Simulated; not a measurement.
The coordinates of a crystal:

```yaml
crystal:
  lattice:
    - [3.04430, 0.00000, 0.00000]
    - [-1.52215, 2.63644, 0.00000]
    - [0.00000, 0.00000, 21.41429]
  atoms:
    - { symbol: W, position: [0.66667, 0.33333, 0.33266] }
    - { symbol: S, position: [0.33333, 0.66667, 0.25682] }
    - { symbol: S, position: [0.66667, 0.33333, 0.07515] }
    - { symbol: W, position: [0.33333, 0.66667, 0.66599] }
    - { symbol: S, position: [0.00000, 0.00000, 0.59016] }
    - { symbol: S, position: [0.33333, 0.66667, 0.40849] }
    - { symbol: W, position: [0.00000, 0.00000, 0.99932] }
    - { symbol: S, position: [0.66667, 0.33333, 0.92349] }
    - { symbol: S, position: [0.00000, 0.00000, 0.74182] }
```

> What crystal do these data define?

Formula: WS2. It belongs to space group R3m (No. 160) and has a rhombohedral (trigonal R) lattice. The cell holds 9 atoms (3 W, 6 S), Z = 3. The neighbours of W are six S in a trigonal prismatic arrangement at 2.39 Å. About every S there are three W in a trigonal pyramidal arrangement at 2.39 Å. Some metal-metal contacts may not be counted. The contacts within bonding distance build WS2 layers parallel to (001).

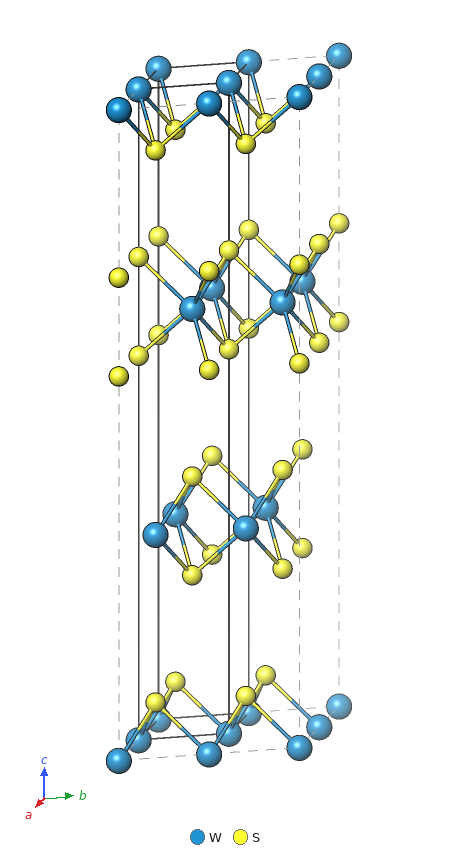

View slightly off an axis, drawn as a ball-and-stick model. A 2×2×1 array of cells is drawn; the conventional unit cell has the solid edges. Colours: tungsten blue, sulfur yellow.

Source of the structure: a structure listed in the Materials Project. Later steps of the study changed the cell or its atoms. The atoms were relaxed in a fixed cell with DFT PBE, scalar-relativistic, plane waves, PAW.

At this level of theory the cell isn't at rest (compressed, at 9 GPa), so its distances can differ from those at equilibrium, the more so the softer the solid.

Cost: the PBE relaxation behind this (9 atoms in its input) needed 2 min of wall time on one thread of Arm Neoverse V1, with a peak memory of 0.52 GiB. The command was `dft run input.yaml --threads 1 --pin off --max-ram 2560MiB --backend cpu --events-out ev --progress --plain --runs-dir out`. The host was shared, so the time is rough. The program was a development build.
